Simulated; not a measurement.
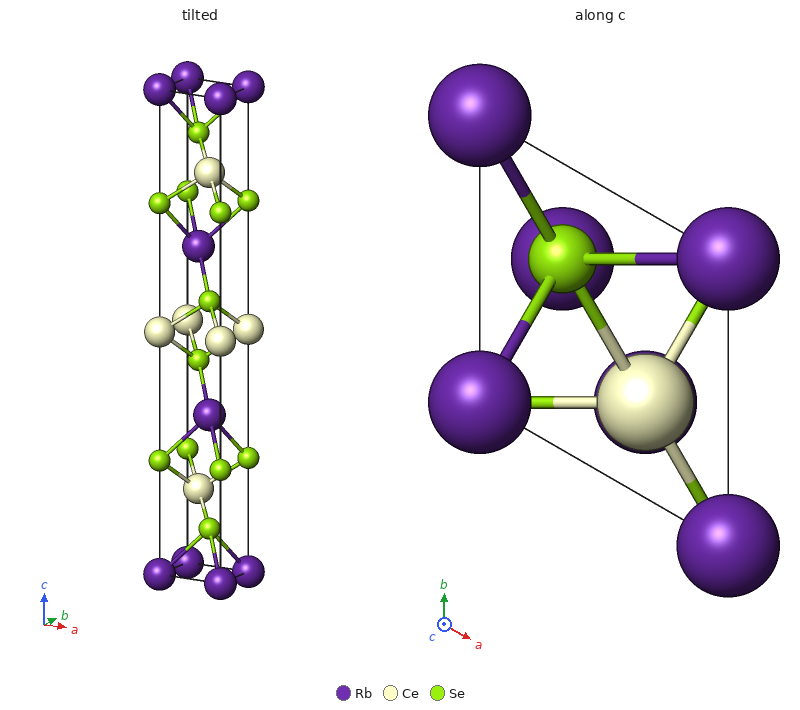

Ball-and-stick representation of a periodic structure, projected slightly off an axis and along the c axis. Lines trace the edges of the conventional unit cell.

Give the chemical formula.

Answer. RbCeSe2. The cell holds 3 Rb, 3 Ce, 6 Se, counting shared atoms by their share.

What kind of lattice is this?

Answer. Rhombohedral (trigonal R) lattice; the crystal system is trigonal.

What is the Hermann-Mauguin symbol of the space group?

Answer. R-3m (No. 166), with Rb on 3a, Ce on 3b and Se on 6c.

Which known structure type is this?

Answer. Α-NaFeO₂ type.

The model was built from a measured structure from the Crystallography Open Database. Earlier steps of the study may have refined or changed the cell and positions. It went into a calculation with the program.

Time and hardware: the run behind this (4 atoms in its input) needed 1.7 min of wall time on one thread (processor not recorded). The program was a development build.
